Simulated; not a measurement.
System: CaCl$_{2}$, space group Pnnm (No. 58), 6 atoms in the cell.

```cif
data_structure
_symmetry_space_group_name_H-M 'Pnnm'
_symmetry_Int_Tables_number 58
_cell_length_a 6.2400
_cell_length_b 6.4300
_cell_length_c 4.2000
_cell_angle_alpha 90.000
_cell_angle_beta 90.000
_cell_angle_gamma 90.000
_cell_volume 168.52
loop_
_atom_site_label
_atom_site_type_symbol
_atom_site_symmetry_multiplicity
_atom_site_Wyckoff_symbol
_atom_site_fract_x
_atom_site_fract_y
_atom_site_fract_z
_atom_site_occupancy
Ca1 Ca 2 a 0.50000 0.50000 0.50000 1
Cl1 Cl 4 g 0.22500 0.82500 0.50000 1
```

Computed with an electronic-structure code: LDA, built-in PAW, no spin polarisation, no spin-orbit coupling, 5×4×6 k mesh, 420 eV cutoff, Fermi-Dirac smearing of 0.05 eV.

What will the band structure look like? The path is Γ–X–S–Y–Γ–Z–U–R–T–Z|Y–T|U–X|S–R.

The bands leave a gap. The gap along this path is 5.11 eV and direct: both edges lie at Γ. The top valence level at Γ is a single band, not degenerate (spin aside). The next level lies only 0.14 eV lower. The top valence band spans 0.6 eV and the lowest conduction band 1.1 eV. The direct gaps are 5.80 eV at Z, 5.95 eV at S and 5.84 eV at U.

The PAW data sets were made with another functional. LDA, GGA and most meta-GGA functionals understate gaps. In reduced coordinates of the cell that was run, X is (0, 0, 0.5), S is (0.5, 0, 0.5), Y is (0.5, 0, 0), Z is (0, 0.5, 0), U is (0, 0.5, 0.5), R is (0.5, 0.5, 0.5) and T is (0.5, 0.5, 0).

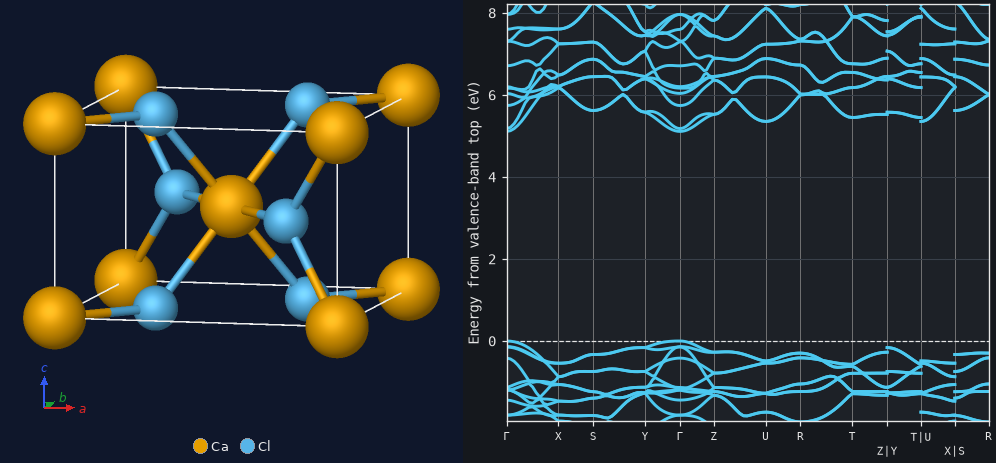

Band structure, beside the structure. Energies are counted from the top of the valence band.

The LDA band structure behind this (6 atoms in its input) took 69 s of wall time on 2 threads of Intel Xeon at 2.5 GHz (Skylake/Cascade Lake), with a peak memory of 0.74 GiB. Command: `dft run input.yaml --threads 2 --pin off --max-ram 5632MiB --backend cpu --events-out ev --progress --plain --runs-dir out`. The host was shared with other jobs. The program was a development build.
